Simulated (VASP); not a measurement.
This input was run:

POSCAR:
```
GaN
1.0
    0.0000000000      2.1108000000      2.1108000000
    2.1108000000      0.0000000000      2.1108000000
    2.1108000000      2.1108000000      0.0000000000
Ga N
1 1
Direct
    0.0000000000      0.0000000000      0.0000000000
    0.5000000000      0.5000000000      0.5000000000
```

INCAR.step1:
```
SYSTEM = GaN
ALGO = Normal
EDIFF = 1E-5
ENCUT = 520
GGA = PE
ISIF = 2
ISMEAR = 0
LASPH = .True.
LCHARG = .False.
LREAL = .False.
LWAVE = .True.
NBANDS = 16
NELM = 60
PREC = Accurate
SIGMA = 0.02
```

INCAR.step2:
```
SYSTEM = GaN
ALGO = Normal
EDIFF = 1E-6
ENCUT = 520
ISIF = 2
ISMEAR = 0
ISTART = 1
LASPH = .True.
LCHARG = .False.
LREAL = .False.
LWAVE = .False.
METAGGA = MBJ
NBANDS = 16
NELM = 60
PREC = Accurate
SIGMA = 0.02
```

KPOINTS:
```
k-points
0
Gamma
  14 14 14
  0 0 0
```

KPOINTS_OPT:
```
path GXWKGLUWLK,UX
15
line-mode
reciprocal
 0.0000000000  0.0000000000  0.0000000000  G
 0.5000000000  0.0000000000  0.5000000000  X

 0.5000000000  0.0000000000  0.5000000000  X
 0.5000000000  0.2500000000  0.7500000000  W

 0.5000000000  0.2500000000  0.7500000000  W
 0.3750000000  0.3750000000  0.7500000000  K

 0.3750000000  0.3750000000  0.7500000000  K
 0.0000000000  0.0000000000  0.0000000000  G

 0.0000000000  0.0000000000  0.0000000000  G
 0.5000000000  0.5000000000  0.5000000000  L

 0.5000000000  0.5000000000  0.5000000000  L
 0.6250000000  0.2500000000  0.6250000000  U

 0.6250000000  0.2500000000  0.6250000000  U
 0.5000000000  0.2500000000  0.7500000000  W

 0.5000000000  0.2500000000  0.7500000000  W
 0.5000000000  0.5000000000  0.5000000000  L

 0.5000000000  0.5000000000  0.5000000000  L
 0.3750000000  0.3750000000  0.7500000000  K

 0.6250000000  0.2500000000  0.6250000000  U
 0.5000000000  0.0000000000  0.5000000000  X
```

System: rocksalt GaN, space group Fm-3m, 2 atoms in the primitive cell.

VASP 6.6.1; TB-mBJ, VASP PAW PBE potentials, release 64 (Ga_d, N), no spin polarisation, no spin-orbit coupling, 14×14×14 k mesh, 520 eV cutoff.

What does the calculation give for the electronic structure? The path is Γ–X–W–K–Γ–L–U–W–L–K|U–X.

The bands leave a gap. The gap along this path is 2.28 eV and indirect, from the valence-band top between K and Γ to the conduction-band bottom at X; the smallest direct gap is 4.00 eV, at Γ. The direct gaps are 5.18 eV at X, 6.65 eV at U and 5.99 eV at L.

The PAW data sets were made with another functional. This is a model potential built to give gaps, with no total energy. The usual form of GaN is wurtzite. The cell was derived from a database entry in an earlier step, so it needn't be the measured one.

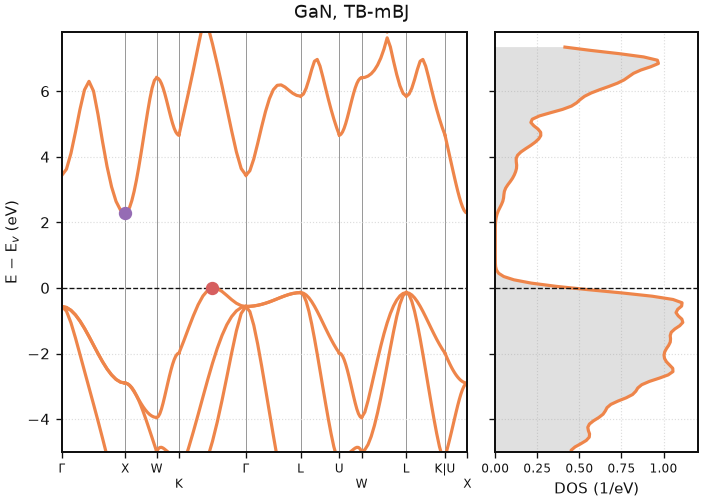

Band structure and density of states. Energies are counted from the top of the valence band. The DOS curve is built from the levels of the k mesh with Gaussians 0.55 eV wide, which also blur the band edges; ripples of that width can come from the mesh.

Time and hardware: the TB-mBJ band structure behind this (2 atoms in its input) took 76 s of wall time on one MPI rank of Intel Xeon 6975P-C (Granite Rapids). Launch command: `mpirun -np 1 vasp_std > vasp.out`. The host was shared with other jobs, which can slow a run.
